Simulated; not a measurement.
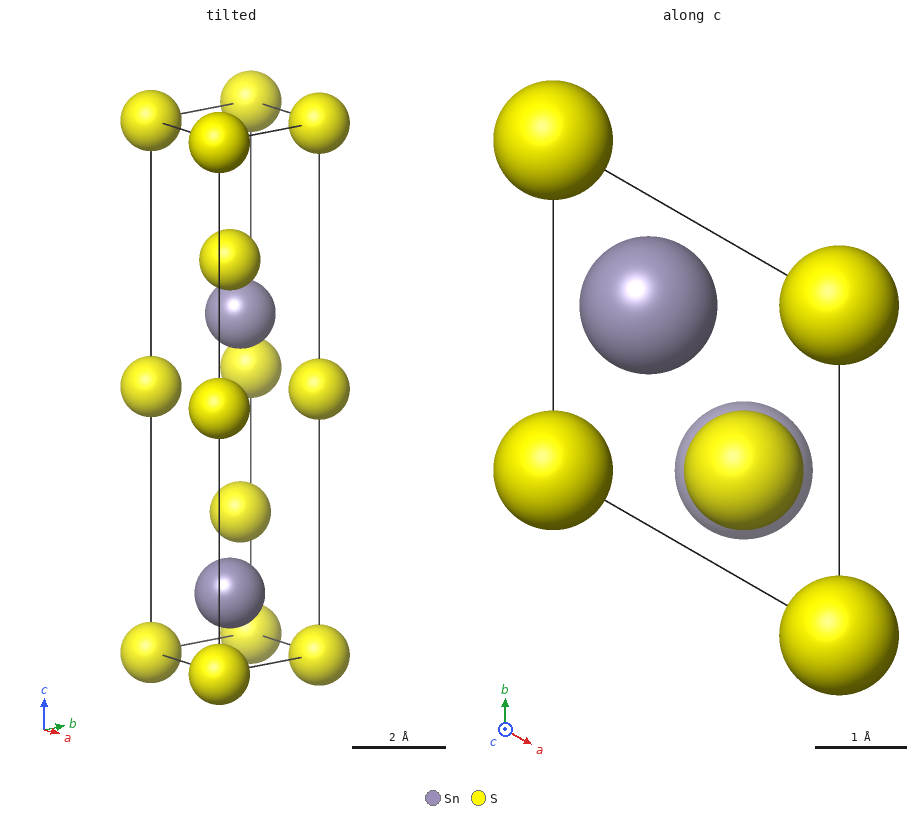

Structure drawing (spheres-only), viewed slightly off an axis and along the c axis. The conventional unit cell is drawn as a box.

SnS$_{2}$, space group P6_3mc (No. 186), a = 3.669 Å, b = 3.669 Å, c = 11.653 Å, α = 90.00°, β = 90.00°, γ = 120.00°. It goes back to a structure listed in the Materials Project. Earlier steps of the study may have refined or changed the cell and positions. It went into a calculation with the program.

This one geometry was computed with an electronic-structure code (DFT, plane waves, PAW) at four levels of theory: PBEsol, PBE+D3(BJ) with spin-orbit coupling, r2SCAN and PBE+D3(BJ).

> How does the band gap change with the level of theory?

PBEsol: a gap of 0.98 eV, indirect; PBE+D3(BJ): a gap of 1.07 eV, indirect; PBE+D3(BJ) with spin-orbit coupling: a gap of 1.07 eV, indirect; r2SCAN: a gap of 1.37 eV, indirect.

> Collect the results in a table.

| level | cutoff (eV) | k-mesh of the run's cell | gap (eV) | pressure (GPa) |
| --- | --- | --- | --- | --- |
| PBEsol | 420 | 12×12×4 | 0.98 | -0.6 |
| PBE+D3(BJ) with spin-orbit coupling | 420 | 12×12×4 | 1.07 | 0.0 |
| r2SCAN | 500 | 12×12×4 | 1.37 | 0.2 |
| PBE+D3(BJ) | 420 | 12×12×4 | 1.07 | 0.0 |

Gaps are taken on the k-mesh, the band path or extra points of each run.

Wall time of the runs with 6 atoms in the input: PBE+D3(BJ) single point, 4 min; PBEsol single point, 5.6 min; r2SCAN single point, 7.6 min; PBE+D3(BJ) single point with spin-orbit coupling, 8.8 min. They ran on one thread of Intel Xeon at 2.5 GHz (Skylake/Cascade Lake) or Intel Xeon at 2.7 GHz. This isn't a like-for-like benchmark. The hosts were shared with other jobs. The program was a development build.
